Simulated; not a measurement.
## SiC: geometry relaxation (part 3 of 3)

Continued. System: SiC (8 atoms in the cell). Method: DFT HSE06, scalar-relativistic, plane waves, PAW, no spin polarisation; cutoff 420 eV, 12×12×4 k-mesh, Gaussian smearing of 0.02 eV. The structure derives from a Materials Project entry.

Geometry of the input (Å; fractional positions):
```
3.0757  0.0000  0.0000
-1.5378  2.6636  0.0000
0.0000  0.0000  10.0706
Si 0.6667  0.3333  0.9378
Si 0.3333  0.6667  0.4378
Si 0.0000  0.0000  0.6879
Si 0.0000  0.0000  0.1879
C  0.6667  0.3333  0.7498
C  0.3333  0.6667  0.2498
C  0.0000  0.0000  0.5005
C  0.0000  0.0000  0.0005
```

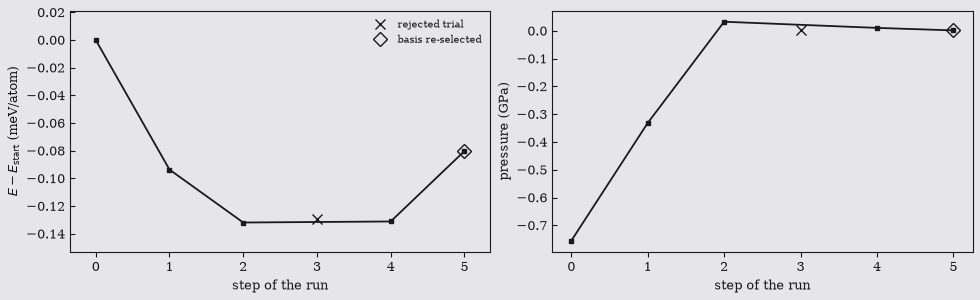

*Progress of the relaxation, step by step (the first geometry is step 0 here and step 1 in the log).*

The atoms keep their places relative to the cell (all moves are under 0.005 Å). The volume changes by −0.3 %, with a = b 3.076 → 3.073 Å (−0.1 %), c 10.071 → 10.057 Å (−0.1 %). The space group stays P6_3mc (No. 186). The energy falls by 0.1 meV per atom in 4 geometry steps. Largest force component: 0.013 eV/Å at the start, 0.00039 eV/Å at the end. The pressure goes from −0.76 to 0.00 GPa. The line search rejected the trial step at point 3 (counted from 0) and went back. A last SCF at the same geometry on a re-selected plane-wave basis shifts the energy by +0.1 meV per atom. (Atoms are counted from 1 in the order of the input.)

```
basis re-selected at this cell: Δ(F+E_penalty+E_count) = +4.067e-4 eV, ΔP = -0.009 GPa vs the last step (what re-selecting the basis moved, of the pressure what is left beyond the Pulay correction that the steps carried, after the strain that the cell walked since its last selection, with what the two solves' SCF thresholds leave and, on support functions, any second-order correction that the steps lacked; it is no measure of the basis error at this ecutwfc). This SCF's stress stands 2.54e-2 GPa from its target on what of the cell is left free (relax.cell.stress_tol is 5.00e-2 GPa) and its largest allowed force component is 3.94e-4 eV/Å (relax.f_tol is 5.00e-3 eV/Å): within both
hybrid SCF converged: 2 outer / 6 inner (+0 warm-up), last move |dexx| = 2.22e-12 eV, tail = 8.16e-12 eV
Stability not checked: this state was not tested for a lower state beside it, because the functional holds exact exchange (a hybrid, or Hartree-Fock), whose exchange loop this test does not read (fock_operator; see scf.lower_state_search)
Free energy (F): -3551.175820 eV
Frozen-core exchange: fock
Harris-Foulkes:  -3551.175820 eV  (|F-HF|=8.19e-12)
Internal energy: -3551.175820 eV  (E = F + TS)
E sigma→0 (E₀):  -3551.175820 eV
Fermi energy:    10.600360 eV
--- Per-component energies (eV) ---
  E_band       = 78.492252
  E_kinetic    = 544.238869
  E_local      = -413.269844  (includes V_loc(G=0)·N_el)
  E_nonlocal   = 202.562053
  E_hartree    = 129.142830
  E_xc         = -343.291774
  E_vxc        = -353.927474  (∫ρ·V_xc dr)
  E_exx        = -60.927259  (= α·E_x^exact, valence–valence)
  E_paw        = -2468.563287  (= ΣΔE_a)
  E_vpaw       = -37.542556  (= ΣTr[D̂ρ^β])
  E_aug_tail   = 0.000056  (compensation charges beyond the density's cutoff)
  E_ewald      = -1140.762126
  E_core_change = -0.305338  (= ΣΔE_core)
  E_smearing   = -0.000000  (= −TS)
  E_closure    = 0.000000  (closes the sum)
  Σ components = -3551.175820   (vs F -3551.175820, Δ=0.00e0)
--- Forces (eV/Å), atoms counted from 1 ---
  atom   1  Si    -0.00000000    -0.00000000     0.00039401
  atom   2  Si     0.00000000     0.00000000     0.00039401
  atom   3  Si     0.00000000     0.00000000    -0.00035252
  atom   4  Si    -0.00000000    -0.00000000    -0.00035252
  atom   5  C      0.00000000    -0.00000000     0.00016223
  atom   6  C     -0.00000000     0.00000000     0.00016223
  atom   7  C     -0.00000000    -0.00000000    -0.00020548
  atom   8  C      0.00000000     0.00000000    -0.00020548
  max |Σ_I F_I| component: 3.53e-6 eV/Å
--- Stress (GPa, compression-positive) ---
        0.014798       0.000000       0.000000
        0.000000       0.014798       0.000000
        0.000000       0.000000      -0.025434
  P = ⅓ Tr σ = 0.0014 GPa (0.014 kbar)
--- Band table (eV; the first three rows and the last of 57) ---
  k-point 0: bands = ["-8.0865", "-6.7991", "-6.7650", "-4.2145", "-0.4346", "4.2235", "4.2706", "7.7182", "7.7182", "8.2256", "8.2256", "8.3879", "8.3879", "8.9816", "9.0277", "9.0277", "15.3458", "15.9571", "16.6327", "16.6667", "17.2993", "17.2993", "17.3023", "17.3023"]
  k-point 1: bands = ["-8.0031", "-7.3441", "-6.0878", "-4.5687", "0.0592", "2.6613", "5.8593", "7.7588", "7.7588", "8.0582", "8.0582", "8.5207", "8.5739", "8.5739", "8.9668", "8.9668", "15.4027", "15.7998", "16.8290", "16.9394", "17.3364", "17.3364", "17.3474", "17.3474"]
  k-point 2: bands = ["-7.7541", "-7.7541", "-5.3077", "-5.3077", "1.2116", "1.2116", "7.3613", "7.3613", "7.8770", "7.8770", "7.8770", "7.8770", "8.8015", "8.8015", "8.8015", "8.8015", "15.5654", "15.5654", "17.1145", "17.1145", "17.3872", "17.3872", "17.3872", "17.3872"]
  k-point 56: bands = ["-3.0940", "-3.0940", "-3.0192", "-3.0192", "0.9580", "0.9580", "1.2858", "1.2858", "2.7500", "2.7500", "3.5428", "3.5428", "6.0350", "6.0350", "6.3527", "6.3527", "13.2460", "13.2460", "16.9853", "16.9853", "17.0052", "17.0052", "19.2622", "19.2622"]
--- Relaxed structure (5 steps of the walk, 4 accepted, 1 SCFs on fresh bases) ---
  F+E_penalty+E_count = -3551.17582047 eV   max|allowed force component| = 3.944e-4 eV/Å   (the final SCF, on the basis selected at the relaxed cell)
  cell:  # Å, volume = 82.2343 Å³
    - [3.0727758521010364, -2.884012356776283e-9, -2.8347687489022438e-36]
    - [-1.5363879235528903, 2.661101949496879, 1.417384372146952e-36]
    - [1.3922688271660264e-35, 3.712716872442737e-35, 10.056815349278425]
  atoms:
    - { symbol: Si, position: [0.6666666666666665, 0.33333333333333326, 0.9378422673368542] }
    - { symbol: Si, position: [0.3333333333333333, 0.6666666666666665, 0.4378422673368541] }
    - { symbol: Si, position: [-3.2783128443902458e-34, 1.521765067751649e-34, 0.6879404881957267] }
    - { symbol: Si, position: [1.8330831092430319e-34, -2.213979294777186e-34, 0.1879404881957268] }
    - { symbol: C, position: [0.6666666666666665, 0.33333333333333326, 0.7497875245662685] }
    - { symbol: C, position: [0.3333333333333333, 0.6666666666666665, 0.24978752456626865] }
    - { symbol: C, position: [1.7103101622638811e-35, 4.3648802504566725e-35, 0.5004287199011502] }
    - { symbol: C, position: [-3.656347661159445e-35, -1.7326538666724395e-34, 0.00042871990115022864] }
```

Trajectory as extended XYZ (Å, eV, eV/Å), 6 frames, from step=1 to step=6:
```
8
Lattice="3.0757 0.0000 0.0000 -1.5378 2.6636 0.0000 0.0000 0.0000 10.0706" Properties=species:S:1:pos:R:3:forces:R:3 step=1 energy=-3551.17518 pressure_GPa=-0.76
Si    1.5378    0.8879    9.4447    0.0000   0.0000  -0.0022
Si    0.0000    1.7758    4.4094    0.0000   0.0000  -0.0022
Si    0.0000    0.0000    6.9275    0.0000   0.0000   0.0126
Si    0.0000    0.0000    1.8922    0.0000   0.0000   0.0126
C     1.5378    0.8879    7.5510    0.0000   0.0000  -0.0025
C     0.0000    1.7758    2.5157    0.0000   0.0000  -0.0025
C     0.0000    0.0000    5.0400    0.0000   0.0000  -0.0080
C     0.0000    0.0000    0.0046    0.0000   0.0000  -0.0080
8
Lattice="3.0746 0.0000 0.0000 -1.5373 2.6627 0.0000 0.0000 0.0000 10.0597" Properties=species:S:1:pos:R:3:forces:R:3 step=2 energy=-3551.17593 pressure_GPa=-0.33
Si    1.5373    0.8876    9.4346    0.0000   0.0000  -0.0054
Si    0.0000    1.7751    4.4048    0.0000   0.0000  -0.0054
Si    0.0000    0.0000    6.9205    0.0000   0.0000   0.0008
Si    0.0000    0.0000    1.8907    0.0000   0.0000   0.0008
C     1.5373    0.8876    7.5424    0.0000   0.0000   0.0039
C     0.0000    1.7751    2.5126    0.0000   0.0000   0.0039
C     0.0000    0.0000    5.0341    0.0000   0.0000   0.0007
C     0.0000    0.0000    0.0042    0.0000   0.0000   0.0007
8
Lattice="3.0725 0.0000 0.0000 -1.5363 2.6609 0.0000 0.0000 0.0000 10.0575" Properties=species:S:1:pos:R:3:forces:R:3 step=3 energy=-3551.17623 pressure_GPa=0.03
Si    1.5363    0.8870    9.4323    0.0000   0.0000   0.0011
Si    0.0000    1.7739    4.4036    0.0000   0.0000   0.0011
Si    0.0000    0.0000    6.9190    0.0000   0.0000  -0.0012
Si    0.0000    0.0000    1.8902    0.0000   0.0000  -0.0012
C     1.5363    0.8870    7.5410    0.0000   0.0000   0.0007
C     0.0000    1.7739    2.5123    0.0000   0.0000   0.0007
C     0.0000    0.0000    5.0331    0.0000   0.0000  -0.0006
C     0.0000    0.0000    0.0044    0.0000   0.0000  -0.0006
8
Lattice="3.0730 0.0000 0.0000 -1.5365 2.6613 0.0000 0.0000 0.0000 10.0559" Properties=species:S:1:pos:R:3:forces:R:3 step=4 energy=-3551.17621 pressure_GPa=0.00 accepted=F
Si    1.5365    0.8871    9.4307    0.0000   0.0000   0.0083
Si    0.0000    1.7742    4.4027    0.0000   0.0000   0.0083
Si    0.0000    0.0000    6.9177    0.0000   0.0000   0.0091
Si    0.0000    0.0000    1.8897    0.0000   0.0000   0.0091
C     1.5365    0.8871    7.5400    0.0000   0.0000  -0.0110
C     0.0000    1.7742    2.5121    0.0000   0.0000  -0.0110
C     0.0000    0.0000    5.0324    0.0000   0.0000  -0.0064
C     0.0000    0.0000    0.0044    0.0000   0.0000  -0.0064
8
Lattice="3.0728 0.0000 0.0000 -1.5364 2.6611 0.0000 0.0000 0.0000 10.0568" Properties=species:S:1:pos:R:3:forces:R:3 step=5 energy=-3551.17623 pressure_GPa=0.01
Si    1.5364    0.8870    9.4317    0.0000   0.0000   0.0004
Si    0.0000    1.7741    4.4033    0.0000   0.0000   0.0004
Si    0.0000    0.0000    6.9185    0.0000   0.0000  -0.0004
Si    0.0000    0.0000    1.8901    0.0000   0.0000  -0.0004
C     1.5364    0.8870    7.5405    0.0000   0.0000   0.0002
C     0.0000    1.7741    2.5121    0.0000   0.0000   0.0002
C     0.0000    0.0000    5.0327    0.0000   0.0000  -0.0002
C     0.0000    0.0000    0.0043    0.0000   0.0000  -0.0002
8
Lattice="3.0728 0.0000 0.0000 -1.5364 2.6611 0.0000 0.0000 0.0000 10.0568" Properties=species:S:1:pos:R:3:forces:R:3 step=6 energy=-3551.17582 pressure_GPa=0.00
Si    1.5364    0.8870    9.4317    0.0000   0.0000   0.0004
Si    0.0000    1.7741    4.4033    0.0000   0.0000   0.0004
Si    0.0000    0.0000    6.9185    0.0000   0.0000  -0.0004
Si    0.0000    0.0000    1.8901    0.0000   0.0000  -0.0004
C     1.5364    0.8870    7.5405    0.0000   0.0000   0.0002
C     0.0000    1.7741    2.5121    0.0000   0.0000   0.0002
C     0.0000    0.0000    5.0327    0.0000   0.0000  -0.0002
C     0.0000    0.0000    0.0043    0.0000   0.0000  -0.0002
```

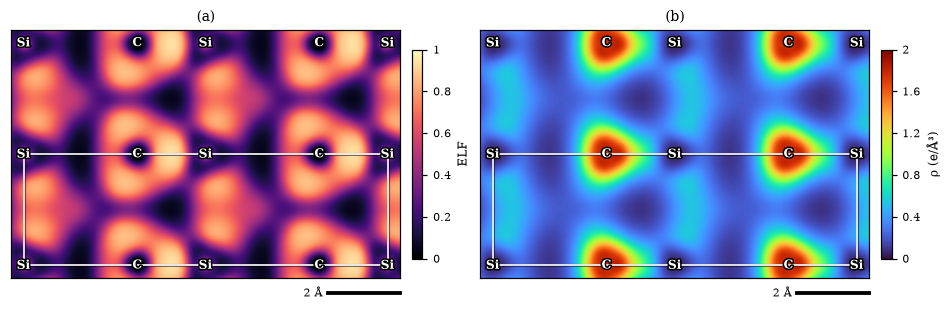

*(a) electron localisation function; (b) valence electron density on the (11̄0) plane of the conventional cell.*

Si–C (1.89 Å): ρ is about 0.9 e/Å³ halfway; the ELF peaks at about 0.95 between the atoms, which marks a covalent bond. Away from the nuclei the density in this plane falls to 0.09 e/Å³ at its lowest. The plotted fields are those of the smooth pseudo-waves, so they aren't physical inside the PAW spheres.

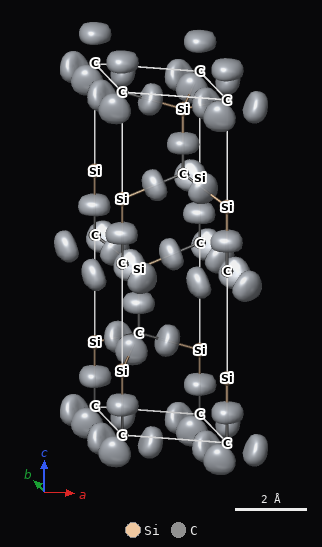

*Isosurface of the ELF at 0.85 (grey), seen slightly off an axis. Core shells and regions of very low density are left out. Sticks mark near contacts. The outline is the cell set on symmetry axes.*

Profiles from the grid: Si–C (1.88 Å): the ELF peaks at about 0.95 between the atoms, which marks a covalent bond.

Key numbers:

| quantity | value |
| --- | --- |
| outcome | converged |
| space group (tolerance 0.01 Å) | P6₃mc (186) |
| electrons treated | 32 |
| free energy | −3551.1758 eV |
| Fermi energy | 10.600 eV |
| gap on the k-point mesh | 3.15 eV |
| pressure | 0.00 GPa |
| final volume | 82.23 Å³ |
| largest force (length of the vector) at the end | under 0.001 eV/Å |
| final cell | a = 3.073 Å, b = 3.073 Å, c = 10.057 Å, α = 90.00°, β = 90.00°, γ = 120.00° |
| wall time | 2.2 min (CPU time 15 min) |
| peak memory | 5.8 GiB |

Hardware: 8 threads of AMD EPYC 9R45 (Zen 5). The host was shared, and the program was a development build.
